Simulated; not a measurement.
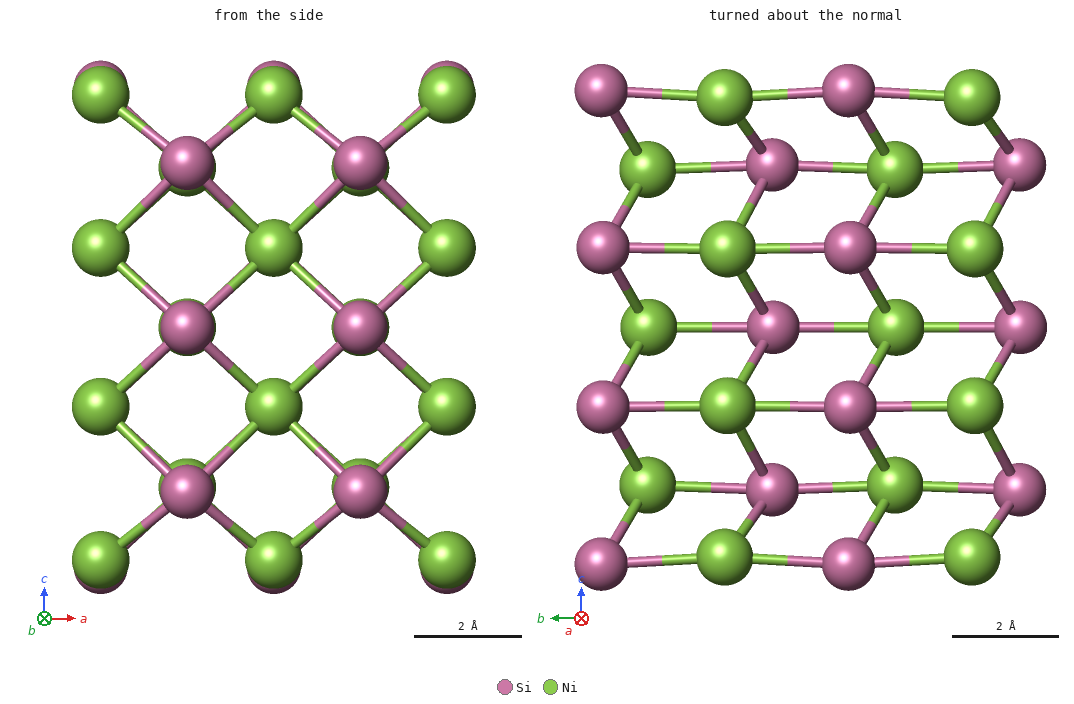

A ball-and-stick picture of a periodic slab, seen from the side and turned about the normal. The surface normal points up in side views; the vacuum is left out. 2×2 cells are drawn in the plane, with atoms at the edges repeated.

The cell holds 7 Si, 7 Ni. The slab was cut from bulk SiNi (Pmmn).

Q: Give the termination of both faces.

A: The top face ends in Ni and Si, the bottom face in Ni and Si. The two faces are alike.

Q: Give the thickness from the bottom atom to the top atom.

A: About 9 Å from the lowest to the highest atom.

Q: How are the atomic planes stacked?

A: Seven planes: SiNi / SiNi / SiNi / SiNi / SiNi / SiNi / SiNi.

Q: On which plane does the slab lie?

A: (1 0 0).

The numbers come from DFT PBE, scalar-relativistic, plane waves, PAW, using plane-wave cutoff 420 eV, an 11×8×1 grid in reciprocal space, Gaussian smearing of 0.1 eV, no spin polarisation (a spin-restricted run, not always the ground state).

Q: What is the work function on either side?

A: 4.73 eV on both faces.

The structure was taken from a structure based on an entry of the Crystallography Open Database, from which, or from its relaxed cell, a slab was cut. The atoms were relaxed in a fixed cell with DFT PBE, scalar-relativistic, plane waves, PAW.

The PBE relaxation behind this (14 atoms in its input) needed 9.1 min (wall time) on 2 threads of Arm Neoverse V2, with a peak memory of 1.1 GiB. Command: `dft run input.yaml --threads 2 --pin off --max-ram 5120MiB --backend cpu --events-out ev --progress --plain --runs-dir out`. The host was shared with other jobs. The program was a development build.
